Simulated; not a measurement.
# BN: what the fields show

```xyz
8
Lattice="2.5440 0.0000 0.0000 -1.2720 2.2031 0.0000 0.0000 0.0000 8.4155" Properties=species:S:1:pos:R:3 pbc="T T T"
B     1.1725    0.6349    4.2069
B     1.1725    0.6349    8.4146
B     0.0995    1.5683    2.1030
B     0.0995    1.5683    6.3108
N     1.3780    0.8405    2.6307
N     1.3780    0.8405    6.8384
N    -0.1061    1.3627    0.5268
N    -0.1061    1.3627    4.7346
```

Space group P2₁; a cell that goes back to a database of computed crystals (as listed there, or changed since), not necessarily the ambient phase; not relaxed (largest force 2.0 eV/Å).

All numbers below come from an electronic-structure code, DFT r2SCAN, scalar-relativistic, plane waves, PAW.

The density is the valence pseudo-density of a PAW calculation; it isn't the true density close to the nuclei.

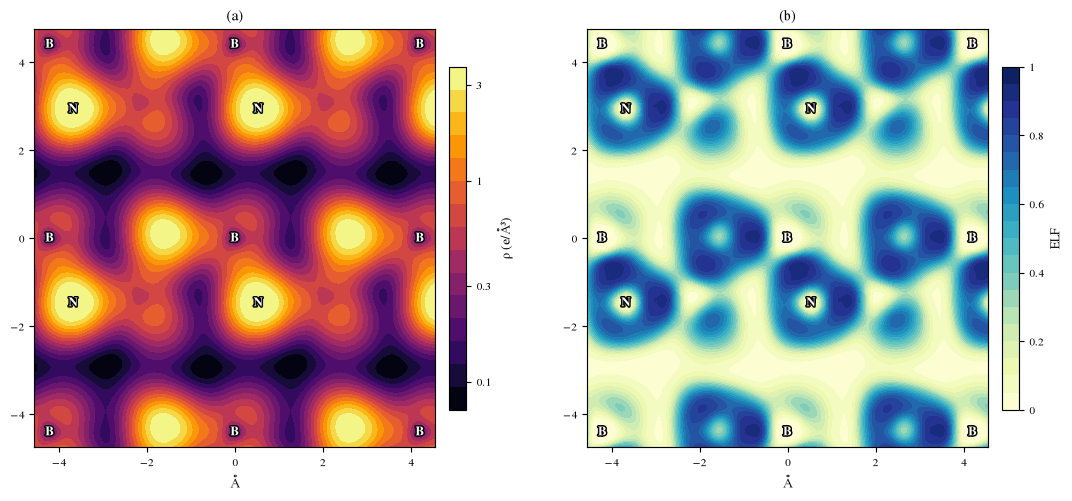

Figure 1. (a) valence pseudo-density; (b) ELF on the (110) plane of the calculation cell.

Describe what can be read from this map.

Answer. Atoms in the plane: B and N.
Atoms just off the plane (B, 0.3 Å away and N, 0.3 Å away) can leave unmarked features too.
B–N (1.56 Å): ρ is about 1.5 e/Å³ halfway; the ELF peaks at about 0.95 between the atoms; a polar covalent bond.
Between the atoms the lowest density in this plane is 0.07 e/Å³.

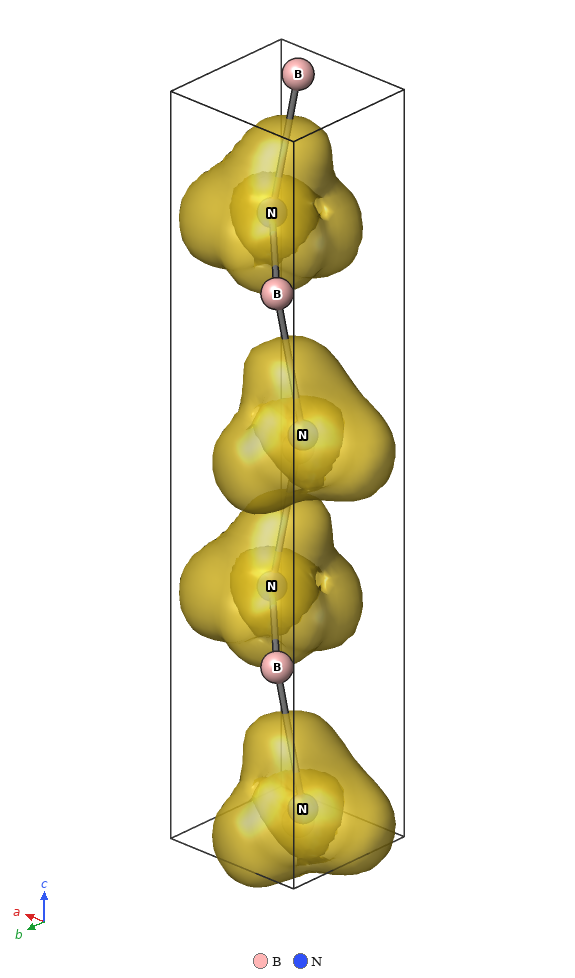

Figure 2. Isosurface of the electron localisation function at 0.7 (yellow), seen at an oblique angle. Core shells and regions of very low density are left out. Sticks mark near contacts.

Identify the bonds, lone pairs and shells in this picture.

Answer. The surface consists of four regions on N in which the atom's valence shell and bonds are merged, counted in one cell of 8 atoms. Any copies at cell faces, edges or corners count once.


B–N (1.55 Å): the ELF peaks at about 0.95 between the atoms (a polar covalent bond). B–N (1.60 Å): the ELF peaks at about 0.95 between the atoms; a shared but strongly polarised pair.

Metal or insulator at this level of theory?

Answer. It is gapped, with a Kohn–Sham gap of 5.4 eV at the computed k-points (the band edges may lie off the mesh, which would make the gap smaller).

Timing: the r2SCAN single point behind this (8 atoms in its input) took 14 s (wall time) on 2 threads of Intel Xeon 6975P-C (Granite Rapids), with a peak memory of 0.71 GiB. The command was `dft run input.yaml --threads 2 --pin off --max-ram 5120MiB --backend cpu --events-out ev --progress --plain --runs-dir out`. The host was shared with other jobs. The program was a development build.
